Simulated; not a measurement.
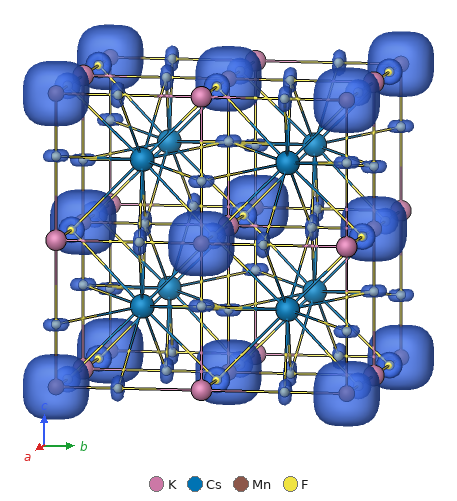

Figure. Cs$_{2}$KMnF$_{6}$. Isosurfaces of the spin density (up minus down) at +0.06 (blue) and −0.06 e/Å³ (red), seen slightly off an axis. Sticks mark near contacts.

Space group Fm-3m; started from the database_225 prototype, which need not be the ambient phase; spin-polarised.

These are results of an electronic-structure code, DFT PBE, scalar-relativistic, plane waves, PAW, not measurements.

In a PAW calculation such maps are meaningful between the atoms, not at the nuclei.

```
K Cs Mn F
1.0
     9.18843    0.00000    0.00000
     0.00000    9.18843    0.00000
     0.00000    0.00000    9.18843
K Cs Mn F
4 8 4 24
Direct
  0.50000 0.00000 0.00000
  0.00000 0.50000 0.00000
  0.00000 0.00000 0.50000
  0.50000 0.50000 0.50000
  0.25000 0.25000 0.25000
  0.75000 0.75000 0.25000
  0.75000 0.25000 0.75000
  0.25000 0.75000 0.75000
  0.75000 0.25000 0.25000
  0.25000 0.75000 0.25000
  0.25000 0.25000 0.75000
  0.75000 0.75000 0.75000
  0.00000 0.00000 0.00000
  0.50000 0.50000 0.00000
  0.50000 0.00000 0.50000
  0.00000 0.50000 0.50000
  0.00000 0.00000 0.21393
  0.50000 0.50000 0.21393
  0.50000 0.00000 0.71393
  0.00000 0.50000 0.71393
  0.50000 0.00000 0.28607
  0.00000 0.50000 0.28607
  0.00000 0.00000 0.78607
  0.50000 0.50000 0.78607
  0.21393 0.00000 0.00000
  0.71393 0.50000 0.00000
  0.71393 0.00000 0.50000
  0.21393 0.50000 0.50000
  0.78607 0.00000 0.00000
  0.28607 0.50000 0.00000
  0.28607 0.00000 0.50000
  0.78607 0.50000 0.50000
  0.00000 0.21393 0.00000
  0.50000 0.71393 0.00000
  0.50000 0.21393 0.50000
  0.00000 0.71393 0.50000
  0.50000 0.28607 0.00000
  0.00000 0.78607 0.00000
  0.00000 0.28607 0.50000
  0.50000 0.78607 0.50000
```

Where is the spin, and how is it ordered?

The largest spin moments sit on Mn: +3.3 μB (×4) in one cell of 40 atoms: parallel main moments, as the calculation's own cell holds one site of this kind. The cell of the calculation (10 atoms) carries 4.0 μB of net spin moment. Only one sign reaches the isovalue.

Timing: the PBE cell relaxation behind this (10 atoms in its input) needed 3 min of wall time on one thread of Arm Neoverse V2, with a peak memory of 0.79 GiB. Launch command: `dft run input.yaml --threads 1 --pin off --max-ram 2560MiB --backend cpu --events-out ev --progress --plain --runs-dir out`. The host was shared, so the time is rough. The program was a development build.
